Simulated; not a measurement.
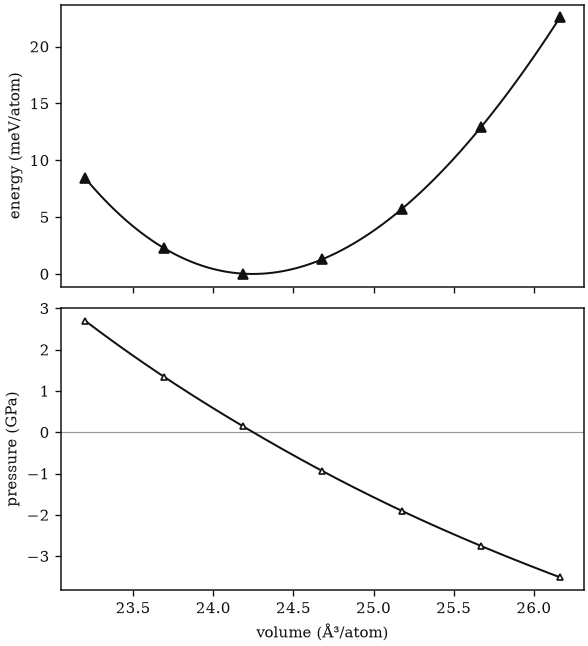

The figure shows the energy and pressure against volume for TiBr₂, space group P-3m1 (No. 164).

Starting cell:
```
Br Ti
1.0
     3.62900    0.00000    0.00000
    -1.81450    3.14281    0.00000
     0.00000    0.00000    6.49200
Br Ti
2 1
Direct
  0.66667 0.33333 0.75000
  0.33333 0.66667 0.25000
  0.00000 0.00000 0.00000
```

Computed with an electronic-structure code: all-electron LAPW DFT, no spin polarisation; energies at scaled volumes of the given cell, shape and fractions fixed, counted from the fit's minimum, third-order Birch-Murnaghan fit. Level: PBE.

- k mesh: 8×8×4
- occupations: Fermi–Dirac
- smearing width: 0.05 eV
- potentials: all electron LAPW, scalar relativistic
- program settings: basis error eV/atom 0.001

What equilibrium volume and bulk modulus follow from the curve?

Answer. A third-order Birch–Murnaghan fit gives V0 = 24.25 Å³/atom, B0 = 55.1 GPa and B′ = 4.7.

What does the pressure do across the range?

Answer. It falls from 2.70 GPa at volume 23.20 Å³/atom to −3.51 GPa at 26.16 Å³/atom, and changes sign near 24.25 Å³/atom.

Note: shape and atomic fractions are frozen while scaling, which makes layered, chain and framework solids too stiff.

The computed values:

| volume (Å³/atom) | energy (meV/atom) | pressure (GPa) |
| --- | --- | --- |
| 23.20 | 8.43 | 2.70 |
| 23.69 | 2.26 | 1.34 |
| 24.19 | 0.02 | 0.14 |
| 24.68 | 1.30 | −0.94 |
| 25.17 | 5.70 | −1.90 |
| 25.67 | 12.89 | −2.75 |
| 26.16 | 22.56 | −3.51 |

Cost: the PBE equation of state behind this (3 atoms in its input) took 2.3 min of wall time on 2 threads of Intel Xeon at 2.5 GHz (Skylake/Cascade Lake). The host was shared with other jobs. The program was a development build.
